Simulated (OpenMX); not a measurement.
**Energy of KF along an even scaling of the cell**

System: KF (Fm-3m, 2 atoms in the cell).
Method: Kohn-Sham DFT of a periodic cell, PBE, OpenMX 2013 PBE set, no spin polarisation (OpenMX 3.8.5).

The 7 runs differ only in the geometry, by an even scaling of the cell at fixed fractional positions. The structure derives from an entry of the Crystallography Open Database.

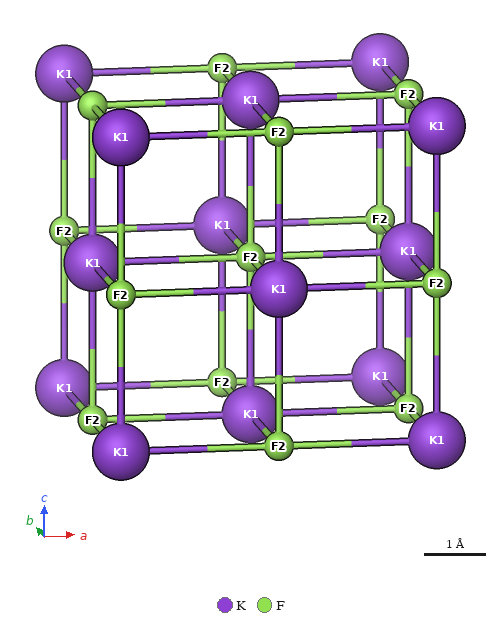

Figure 1. The structure of run 4 (ball-and-stick view of the cell 4 times as large as that of the calculation, set on its symmetry axes, seen slightly off an axis; atoms are numbered from 1 in the order of the input). An atom can appear more than once, as a periodic image.

### Input of run 4
```
System.CurrrentDirectory             ./
System.Name                          KF
DATA.PATH                            ./DFT_DATA13
level.of.stdout                      1
level.of.fileout                     0
Species.Number                       2
<Definition.of.Atomic.Species
  K   K10.0-s3p2d1           K_PBE13
  F   F6.0-s2p2d1            F_PBE13
Definition.of.Atomic.Species>

Atoms.Number                         2
Atoms.SpeciesAndCoordinates.Unit     FRAC
<Atoms.SpeciesAndCoordinates
    1  K     0.0000000000    0.0000000000    0.0000000000   4.500  4.500
    2  F     0.5000000000    0.5000000000    0.5000000000   3.500  3.500
Atoms.SpeciesAndCoordinates>

Atoms.UnitVectors.Unit               Ang
<Atoms.UnitVectors
     0.0000000000    2.6718500000    2.6718500000
     2.6718500000    0.0000000000    2.6718500000
     2.6718500000    2.6718500000    0.0000000000
Atoms.UnitVectors>

scf.XcType                           GGA-PBE
scf.SpinPolarization                 off
scf.ElectronicTemperature            580.226
scf.energycutoff                     400.0
scf.maxIter                          100
scf.EigenvalueSolver                 band
scf.Kgrid                            9 9 9
scf.Mixing.Type                      rmm-diisk
scf.Init.Mixing.Weight               0.05
scf.Min.Mixing.Weight                0.001
scf.Max.Mixing.Weight                0.3
scf.Mixing.History                   25
scf.Mixing.StartPulay                8
scf.criterion                        1.0e-8
MD.Type                              nomd
```

Command:
```bash
openmx KF.dat -nt 1 > KF.std
```

Lattice vectors (Å) and fractional positions of run 4:
```
   0.000000    2.671850    2.671850
   2.671850    0.000000    2.671850
   2.671850    2.671850    0.000000
K   0.000000  0.000000  0.000000
F   0.500000  0.500000  0.500000
```

Run 5 has the same physical settings and fractional positions; its lattice vectors (Å) are:
```
   0.000000    2.689545    2.689545
   2.689545    0.000000    2.689545
   2.689545    2.689545    0.000000
```

### Results, with one run withheld

```tsv
run	volume per atom (Å³)	free energy per atom, from the lowest run given (meV)	gap on the mesh (eV)
1	17.929	20.53	6.58
2	18.311	12.64	6.45
3	18.692	6.81	6.34
4	19.074	2.89	6.23
5	19.455	?	?
6	19.837	0.00	6.01
7	20.218	0.67	5.91
```

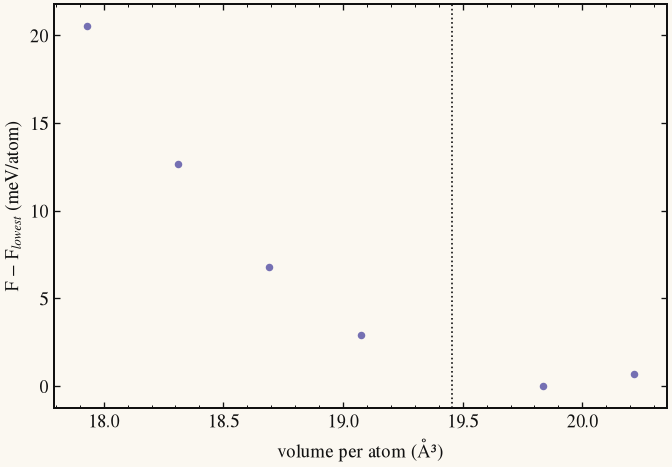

Figure 2. Free energy per atom of the runs given; the dotted line marks run 5.

Estimate the energy of run 5 from the others.

A cubic polynomial in V^(−2/3) (the Birch–Murnaghan form), fitted to the 6 runs given, misses them by at most 0.02 meV per atom. With x = V^(−2/3) − 0.14053 Å⁻², it reads F = 3.6778 + 1833.9 x + 2.2918e+05 x² + 3.2665e+05 x³ (meV per atom). At run 5 it gives 0.68 meV per atom, and the run itself gives 0.72. The fit has its minimum at 19.830 Å³ per atom, where V d²F/dV² gives 30.1 GPa: the bulk modulus at this level, since symmetry fixes the shape and the positions. The gap on the mesh goes, without turning, from 6.58 eV in run 1 to 5.91 eV in run 7; run 5 has 6.12 eV. These are gaps of this functional on this mesh, which can miss the band edges; they aren't the measured gap.

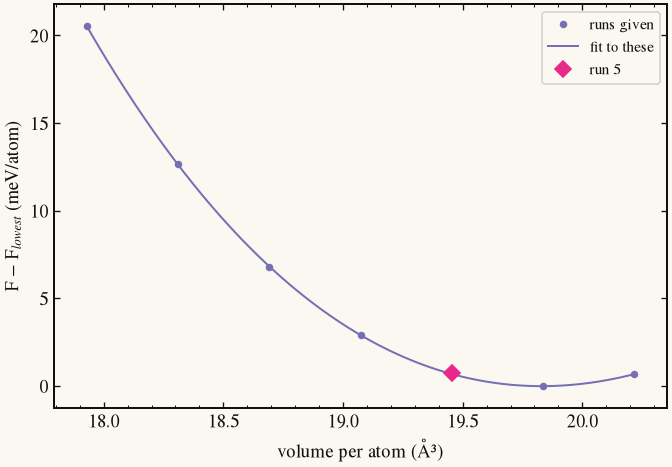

Figure 3. The fit and the withheld run.

### Some lines of the output (run 5)
```
[...]
  Cell_Volume =    262.580755272843 (Bohr^3)
        Total energy (Hartree) at MD = 1
   kloop=0
   kloop=1
   kloop=364
```

Notes: With a small basis of atomic orbitals these values can differ much from converged plane-wave results.

Timing: 7 timed runs behind this (PBE single point; inputs of 2 atoms) took 80 s to 3.2 min of wall time each (median 90 s), on one thread of Arm Neoverse V2 or Intel Xeon Platinum 8488C (Sapphire Rapids). The hosts were shared, so the times are rough.
